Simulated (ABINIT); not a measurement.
# Electronic-structure run, with input and output: ScAl$_{3}$ (part 1 of 4)

System: ScAl$_{3}$ (Pm-3m, 4 atoms in the cell).
Method: Kohn-Sham DFT of a periodic cell, HCTH407, JTH PAW PBE v2.0, no spin polarisation (ABINIT 10.8.3).

The structure derives from a Materials Project entry.

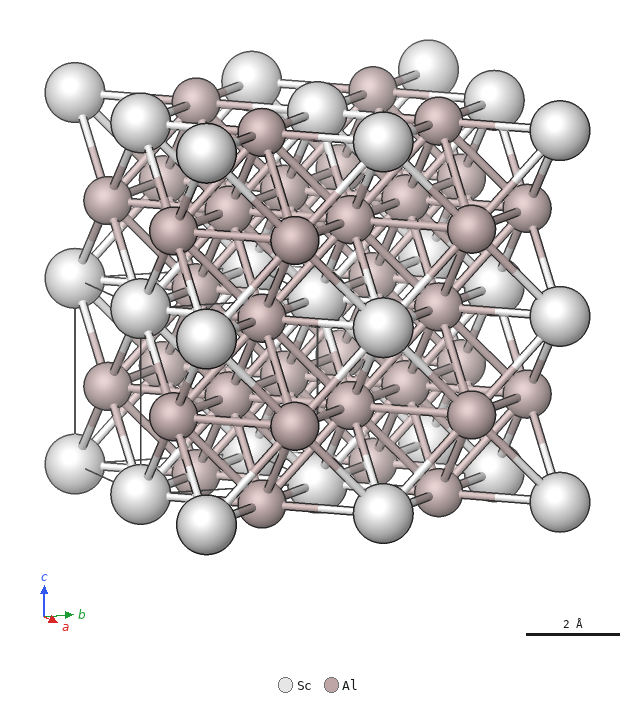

Fig. 1: The input geometry (ball-and-stick view of the cell of the calculation, repeated 2 × 2 × 2, seen slightly off an axis).

### Input
```
ndtset 2

pp_dirpath "./"
pseudos "Sc.GGA_PBE-JTH.xml, Al.GGA_PBE-JTH.xml"

acell 3*1.0
rprim
     7.7248348677     0.0000000000     0.0000000000
     0.0000000000     7.7248348677     0.0000000000
     0.0000000000     0.0000000000     7.7248348677
ntypat 2
znucl 21 13
natom 4
typat 1 2 2 2
xred
     0.0000000000     0.0000000000     0.0000000000
     0.5000000000     0.5000000000     0.0000000000
     0.0000000000     0.5000000000     0.5000000000
     0.5000000000     0.0000000000     0.5000000000

ecut 544.227725 eV
pawecutdg 40.0

ixc 27

occopt 3
tsmear 0.00183747

nstep 100

iomode 3
prtwf 0
prteig 0
prtebands 0
prtden1 1
prtvha1 1
prtvclmb1 1
prtpot1 1

kptopt1 1
ngkpt1 7 7 7
nshiftk1 1
shiftk1 0.0 0.0 0.0
nband1 14
tolvrs1 1.0e-9

iscf2 -2
getden2 1
nband2 18
nbdbuf2 2
tolwfr2 1.0e-12
kptopt2 -5
ndivsm2 6
prteig2 1
kptbounds2
     0.0000000000     0.0000000000     0.0000000000
     0.0000000000     0.5000000000     0.0000000000
     0.5000000000     0.5000000000     0.0000000000
     0.0000000000     0.0000000000     0.0000000000
     0.5000000000     0.5000000000     0.5000000000
     0.0000000000     0.5000000000     0.0000000000
```

Run as:
```bash
abinit run.abi > log 2>&1
```

### Output
```
.Version 10.8.3 of ABINIT
 DATASET    1 : space group Pm -3 m (#221); Bravais cP (primitive cubic)
================================================================================
 Values of the parameters that define the memory need for DATASET  1.
     intxc =       0    ionmov =       0      iscf =       7    lmnmax =      18
     lnmax =       6     mgfft =      32  mpssoang =       3    mqgrid =    3001
     natom =       4  nloc_mem =       2    nspden =       1   nspinor =       1
    nsppol =       1      nsym =      48    n1xccc =       1    ntypat =       2
    occopt =       3   xclevel =       2
       mpw =        1987          nfft =       32768          nkpt =          20
 PAW method is used; the additional fine FFT grid is defined by:
   mgfftf=        45    nfftf =     91125
================================================================================
================================================================================

 DATASET    2 : space group Pm -3 m (#221); Bravais cP (primitive cubic)
================================================================================
 Values of the parameters that define the memory need for DATASET  2.
     intxc =       0    ionmov =       0      iscf =      -2    lmnmax =      18
     lnmax =       6     mgfft =      32  mpssoang =       3    mqgrid =    3001
     natom =       4  nloc_mem =       2    nspden =       1   nspinor =       1
    nsppol =       1      nsym =      48    n1xccc =       1    ntypat =       2
    occopt =       3   xclevel =       2
       mpw =        1986          nfft =       32768          nkpt =          39
 PAW method is used; the additional fine FFT grid is defined by:
   mgfftf=        45    nfftf =     91125
================================================================================
================================================================================

--------------------------------------------------------------------------------
------------- Echo of variables that govern the present computation ------------
--------------------------------------------------------------------------------
 -outvars: echo values of preprocessed input variables --------
            acell      1.0000000000E+00  1.0000000000E+00  1.0000000000E+00 Bohr
              amu      4.49559100E+01  2.69815390E+01
             ecut      2.00000000E+01 Hartree
           getden1          0
           getden2          1
             iscf1          7
             iscf2         -2
              ixc          27
           jdtset        1    2
           kptopt1          1
           kptopt2         -5
         kptrlatt        7    0    0      0    7    0      0    0    7
          kptrlen1     5.40738441E+01
          kptrlen2     3.00000000E+01
            natom           4
            nband1         14
            nband2         18
           nbdbuf1          0
           nbdbuf2          2
           ndtset           2
           ndivsm1          0
           ndivsm2          6
            ngfft          32      32      32
          ngfftdg          45      45      45
             nkpt1         20
             nkpt2         39
            nstep         100
             nsym          48
           ntypat           2
           occopt           3
        pawecutdg      4.00000000E+01 Hartree
         pawxcdev           0
        prtebands           0
           prteig1          0
           prteig2          1
           prtpot1          1
           prtpot2          0
         prtvclmb1          1
         prtvclmb2          0
           prtvha1          1
           prtvha2          0
            prtwf           0
            rprim      7.7248348677E+00  0.0000000000E+00  0.0000000000E+00
                       0.0000000000E+00  7.7248348677E+00  0.0000000000E+00
                       0.0000000000E+00  0.0000000000E+00  7.7248348677E+00
           shiftk1     0.00000000E+00  0.00000000E+00  0.00000000E+00
           shiftk2     5.00000000E-01  5.00000000E-01  5.00000000E-01
          spgroup         221
           tolvrs1     1.00000000E-09
           tolvrs2     0.00000000E+00
           tolwfr1     0.00000000E+00
           tolwfr2     1.00000000E-12
           tsmear      1.83747000E-03 Hartree
            typat      1  2  2  2
           useylm           1
           xangst      0.0000000000E+00  0.0000000000E+00  0.0000000000E+00
                       2.0439032836E+00  2.0439032836E+00  0.0000000000E+00
                       0.0000000000E+00  2.0439032836E+00  2.0439032836E+00
                       2.0439032836E+00  0.0000000000E+00  2.0439032836E+00
            xcart      0.0000000000E+00  0.0000000000E+00  0.0000000000E+00
                       3.8624174339E+00  3.8624174339E+00  0.0000000000E+00
                       0.0000000000E+00  3.8624174339E+00  3.8624174339E+00
                       3.8624174339E+00  0.0000000000E+00  3.8624174339E+00
             xred      0.0000000000E+00  0.0000000000E+00  0.0000000000E+00
                       5.0000000000E-01  5.0000000000E-01  0.0000000000E+00
                       0.0000000000E+00  5.0000000000E-01  5.0000000000E-01
                       5.0000000000E-01  0.0000000000E+00  5.0000000000E-01
            znucl       21.00000   13.00000

================================================================================

 chkinp: Checking input parameters for consistency, jdtset=   1.

 chkinp: Checking input parameters for consistency, jdtset=   2.

================================================================================
== DATASET  1 ==================================================================

--- !DatasetInfo
iteration_state: {dtset: 1, }
dimensions: {natom: 4, nkpt: 20, mband: 14, nsppol: 1, nspinor: 1, nspden: 1, mpw: 1987, }
cutoff_energies: {ecut:  20.0, pawecutdg:  40.0, }
electrons: {nelect:   2.00000000E+01, charge:   0.00000000E+00, occopt:   3.00000000E+00, tsmear:   1.83747000E-03, }
meta: {optdriver: 0, ionmov: 0, optcell: 0, iscf: 7, paral_kgb: 0, }
...

 Exchange-correlation functional for the present dataset will be:
  GGA: HCTH407 functional - ixc=27
  A.D. Boese, and N.C. Handy, JCP 114, 5497 (2001)

 Real(R)+Recip(G) space primitive vectors, cartesian coordinates (Bohr,Bohr^-1):
 R(1)=  7.7248349  0.0000000  0.0000000  G(1)=  0.1294526  0.0000000  0.0000000
 R(2)=  0.0000000  7.7248349  0.0000000  G(2)=  0.0000000  0.1294526  0.0000000
 R(3)=  0.0000000  0.0000000  7.7248349  G(3)=  0.0000000  0.0000000  0.1294526
 Unit cell volume ucvol=  4.6096464E+02 bohr^3
 Angles (23,13,12)=  9.00000000E+01  9.00000000E+01  9.00000000E+01 degrees

 Coarse grid specifications (used for wave-functions):

 getcut: wavevector=  0.0000  0.0000  0.0000  ngfft=  32  32  32
         ecut(hartree)=     20.000   => boxcut(ratio)=   2.05769

 Fine grid specifications (used for densities):

 getcut: wavevector=  0.0000  0.0000  0.0000  ngfft=  45  45  45
         ecut(hartree)=     40.000   => boxcut(ratio)=   2.00064

--- Pseudopotential description ------------------------------------------------
- pspini: atom type   1  psp file is ./Sc.GGA_PBE-JTH.xml
 Pseudopotential format is: paw10
 basis_size (lnmax)=  6 (lmn_size= 18), orbitals=   0   0   1   1   2   2
 Spheres core radius: rc_sph= 2.41050872
 Shapefunction is BESSEL type: shapef(r,l)=aa(1,l)*jl(q(1,l)*r)+aa(2,l)*jl(q(2,l)*r)
 Radius for shape functions =  2.10063212
 Compensation charge density is not taken into account in XC energy/potential

- pspini: atom type   2  psp file is ./Al.GGA_PBE-JTH.xml
 Pseudopotential format is: paw10
 basis_size (lnmax)=  4 (lmn_size=  8), orbitals=   0   0   1   1
 Spheres core radius: rc_sph= 1.90363307
 Shapefunction is SIN type: shapef(r)=[sin(pi*r/rshp)/(pi*r/rshp)]**2
 Radius for shape functions =  1.60786206
 Compensation charge density is not taken into account in XC energy/potential

   9.45826179E+01                                ecore*ucvol(ha*bohr**3)
--------------------------------------------------------------------------------

================================================================================

--- !BeginCycle
iteration_state: {dtset: 1, }
solver: {iscf: 7, nstep: 100, nline: 4, wfoptalg: 10, }
tolerances: {tolvrs: 1.00E-09, }
...

     iter   Etot(hartree)      deltaE(h)  residm     vres2
 ETOT  1  -53.217420707795    -5.322E+01 3.172E-01 9.862E+02
 ETOT  2  -53.551403395617    -3.340E-01 1.821E-01 7.677E+02
 ETOT  3  -53.570564941043    -1.916E-02 4.774E-02 1.391E+02
 ETOT  4  -53.574452054726    -3.887E-03 1.940E-02 2.518E+01
 ETOT  5  -53.575021700757    -5.696E-04 7.592E-03 9.894E-01
 ETOT  6  -53.575058341688    -3.664E-05 1.919E-03 1.741E-01
 ETOT  7  -53.575061506271    -3.165E-06 3.248E-04 4.509E-02
 ETOT  8  -53.575062376981    -8.707E-07 6.780E-04 4.913E-03
 ETOT  9  -53.575062466430    -8.945E-08 1.227E-04 9.413E-04
 ETOT 10  -53.575062491511    -2.508E-08 3.063E-04 1.707E-04
 ETOT 11  -53.575062495401    -3.890E-09 5.247E-05 1.470E-05
 ETOT 12  -53.575062495765    -3.640E-10 1.505E-04 1.805E-06
 ETOT 13  -53.575062495826    -6.090E-11 4.010E-05 3.527E-07
 ETOT 14  -53.575062495836    -9.855E-12 1.448E-04 2.944E-08
 ETOT 15  -53.575062495842    -5.670E-12 2.949E-05 6.145E-09
 ETOT 16  -53.575062495836     5.741E-12 1.262E-04 6.860E-10

 At SCF step   16       vres2   =  6.86E-10 < tolvrs=  1.00E-09 =>converged.

 Cartesian components of stress tensor (hartree/bohr^3)
  sigma(1 1)=  1.92728168E-04  sigma(3 2)=  0.00000000E+00
  sigma(2 2)=  1.92728168E-04  sigma(3 1)=  0.00000000E+00
  sigma(3 3)=  1.92728168E-04  sigma(2 1)=  0.00000000E+00

--- !ResultsGS
iteration_state: {dtset: 1, }
comment   : Summary of ground state results
lattice_vectors:
- [  7.7248349,   0.0000000,   0.0000000, ]
- [  0.0000000,   7.7248349,   0.0000000, ]
- [  0.0000000,   0.0000000,   7.7248349, ]
lattice_lengths: [   7.72483,    7.72483,    7.72483, ]
lattice_angles: [ 90.000,  90.000,  90.000, ] # degrees, (23, 13, 12)
lattice_volume:   4.6096464E+02
convergence: {deltae:  5.741E-12, res2:  6.860E-10, residm:  1.262E-04, diffor: null, }
etotal    :  -5.35750625E+01
entropy   :   0.00000000E+00
fermie    :   3.13109884E-01
cartesian_stress_tensor: # hartree/bohr^3
- [  1.92728168E-04,   0.00000000E+00,   0.00000000E+00, ]
- [  0.00000000E+00,   1.92728168E-04,   0.00000000E+00, ]
- [  0.00000000E+00,   0.00000000E+00,   1.92728168E-04, ]
pressure_GPa:  -5.6703E+00
xred      :
- [  0.0000E+00,   0.0000E+00,   0.0000E+00, Sc]
- [  5.0000E-01,   5.0000E-01,   0.0000E+00, Al]
- [  0.0000E+00,   5.0000E-01,   5.0000E-01, Al]
- [  5.0000E-01,   0.0000E+00,   5.0000E-01, Al]
cartesian_forces: # hartree/bohr
- [ -0.00000000E+00,  -0.00000000E+00,  -0.00000000E+00, ]
- [ -0.00000000E+00,  -0.00000000E+00,  -0.00000000E+00, ]
- [ -0.00000000E+00,  -0.00000000E+00,  -0.00000000E+00, ]
- [ -0.00000000E+00,  -0.00000000E+00,  -0.00000000E+00, ]
force_length_stats: {min:   0.00000000E+00, max:   0.00000000E+00, mean:   0.00000000E+00, }
...

 Integrated electronic density in atomic spheres:
 ------------------------------------------------
 Atom  Sphere_radius  Integrated_density
    1        2.41051          9.33123271
    2        1.90363          0.69258246
    3        1.90363          0.69258246
    4        1.90363          0.69258246

================================================================================

 ----iterations are completed or convergence reached----

 Mean square residual over all n,k,spin=   51.132E-08; max=  12.623E-05
 reduced coordinates (array xred) for    4 atoms
       0.000000000000      0.000000000000      0.000000000000
       0.500000000000      0.500000000000      0.000000000000
       0.000000000000      0.500000000000      0.500000000000
       0.500000000000      0.000000000000      0.500000000000
 rms dE/dt=  0.0000E+00; max dE/dt=  0.0000E+00; dE/dt below (all hartree)
    1       0.000000000000      0.000000000000      0.000000000000
    2       0.000000000000      0.000000000000      0.000000000000
    3       0.000000000000      0.000000000000      0.000000000000
    4       0.000000000000      0.000000000000      0.000000000000

 cartesian coordinates (angstrom) at end:
    1      0.00000000000000     0.00000000000000     0.00000000000000
    2      2.04390328360126     2.04390328360126     0.00000000000000
    3      0.00000000000000     2.04390328360126     2.04390328360126
    4      2.04390328360126     0.00000000000000     2.04390328360126

 cartesian forces (hartree/bohr) at end:
    1     -0.00000000000000    -0.00000000000000    -0.00000000000000
    2     -0.00000000000000    -0.00000000000000    -0.00000000000000
    3     -0.00000000000000    -0.00000000000000    -0.00000000000000
    4     -0.00000000000000    -0.00000000000000    -0.00000000000000
 frms,max,avg= 0.0000000E+00 0.0000000E+00   0.000E+00  0.000E+00  0.000E+00 h/b

 cartesian forces (eV/Angstrom) at end:
    1     -0.00000000000000    -0.00000000000000    -0.00000000000000
    2     -0.00000000000000    -0.00000000000000    -0.00000000000000
    3     -0.00000000000000    -0.00000000000000    -0.00000000000000
    4     -0.00000000000000    -0.00000000000000    -0.00000000000000
 frms,max,avg= 0.0000000E+00 0.0000000E+00   0.000E+00  0.000E+00  0.000E+00 e/A
 length scales=  1.000000000000  1.000000000000  1.000000000000 bohr
              =  0.529177210544  0.529177210544  0.529177210544 angstroms
 Fermi (or HOMO) energy (hartree) =   0.31311   Average Vxc (hartree)=  -0.38659
 Eigenvalues (hartree) for nkpt=  20  k points:
 kpt#   1, nband= 14, wtk=  0.00292, kpt=  0.0000  0.0000  0.0000 (reduced coord)
  -1.49040   -0.70569   -0.70569   -0.70569   -0.05226    0.21964    0.21964    0.25009
   0.25009    0.25009    0.33775    0.36484    0.36484    0.36484
      occupation numbers for kpt#   1
   2.00000    2.00000    2.00000    2.00000    2.00000    2.00000    2.00000    2.00000
   2.00000    2.00000    0.00000    0.00000    0.00000    0.00000
 prteigrs : prtvol=0 or 1, do not print more k-points.

--- !EnergyTerms
iteration_state     : {dtset: 1, }
comment             : Components of total free energy in Hartree
kinetic             :  9.08131235652307E+00
hartree             :  1.52354579574056E+01
xc                  : -6.58278832009540E+00
Ewald energy        : -3.66813959533253E+01
psp_core            :  2.05184106482934E-01
local_psp           : -4.49222110610564E+01
PAW spherical_terms :  1.00898043649942E+01
internal            : -5.35746365490712E+01
'-kT*entropy'       : -4.25946764568386E-04
total_energy        : -5.35750624958358E+01
total_energy_eV     : -1.45785171872676E+03
...

--- !EnergyTermsDC
iteration_state     : {dtset: 1, }
comment             : '"Double-counting" decomposition of free energy'
band_energy         : -5.11531800380721E+00
Ewald energy        : -3.66813959533253E+01
psp_core            :  2.05184106482934E-01
xc_dc               : -1.42673705182787E+01
PAW spherical_terms :  2.28426370104835E+00
internal            : -5.35746366678800E+01
'-kT*entropy'       : -4.25946764568386E-04
total_energy_dc     : -5.35750626146446E+01
total_energy_dc_eV  : -1.45785172195971E+03
...

--- !EnergyTermsWithPAWCore
iteration_state     : {dtset: 1, }
comment             : 'Components of total free energy, including PAW core contributions'
Total energy        : -1.49358072275815E+03
Total energy DC     : -1.49358072287696E+03
Total energy (eV)   : -4.06424019365235E+04
Total energy DC (eV): -4.06424019397565E+04
...

 Cartesian components of stress tensor (hartree/bohr^3)
  sigma(1 1)=  1.92728168E-04  sigma(3 2)=  0.00000000E+00
  sigma(2 2)=  1.92728168E-04  sigma(3 1)=  0.00000000E+00
  sigma(3 3)=  1.92728168E-04  sigma(2 1)=  0.00000000E+00
```

Timing: the HCTH407 band structure behind this (4 atoms in its input) took 54 s of wall time on one thread of Arm Neoverse V2. The host was shared with other jobs.
